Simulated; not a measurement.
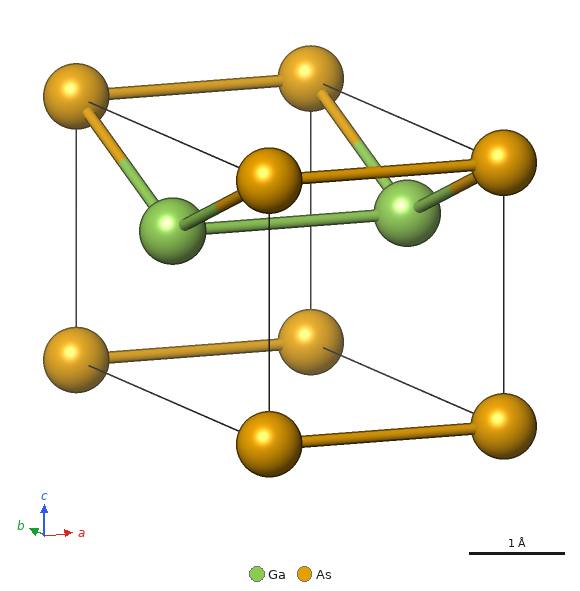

The starting point is a symmetric starting cell of GaAs. Style: ball-and-stick. Shown: the cell of the calculation, slightly off an axis.

Computed with DFT PBEsol, scalar-relativistic, plane waves, PAW. Set-up: plane-wave cutoff 420 eV; k-point mesh 16 × 8 × 14; occupations gaussian; smearing width 0.1 eV; no spin polarisation.

The variant: The cell is strained by −0.5 % along a, −1.4 % along b, −2.5 % along c (volume −4.4 %) and atoms are displaced by 0.15 Å relative to the cell: As 0.15 Å along +c, Ga 0.15 Å along −c. No relaxation follows. The starting cell wasn't computed here and needn't be at equilibrium, so the pressure needn't be due to the change alone.

Predict the response.

Answer. The pressure is −1.1 GPa (not all of it need come from the change, since the unchanged cell can be under pressure at this level too). The principal stresses (compression positive) are 1.2 GPa along c, −2.0 GPa along b, −2.5 GPa along a. The largest forces, 0.029 eV/Å, act on Ga and As. Among the bonded contacts that change: As–Ga 3.208 → 2.996 Å, As–Ga 2.815 → 2.886 Å, As–As 2.822 → 2.752 Å, Ga–Ga 2.822 → 2.752 Å. The space group stays Pmm2 (No. 25).

The changed structure in the same view:

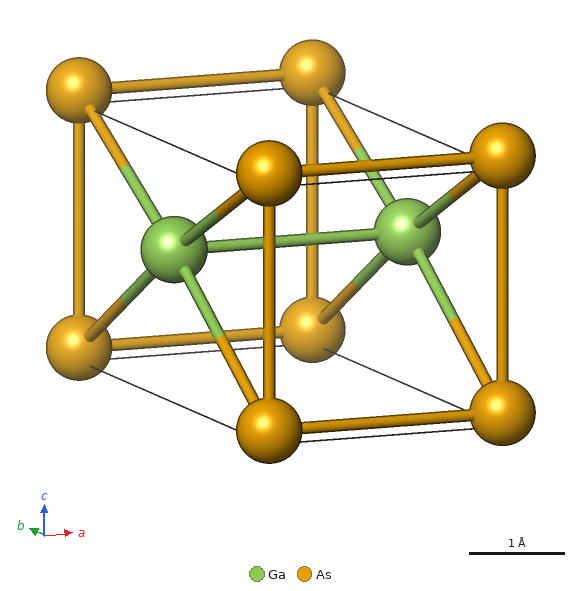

Time and hardware: the PBEsol single point behind this (2 atoms in its input) took 18 s (wall time) on one thread (processor not recorded). The program was a development build.
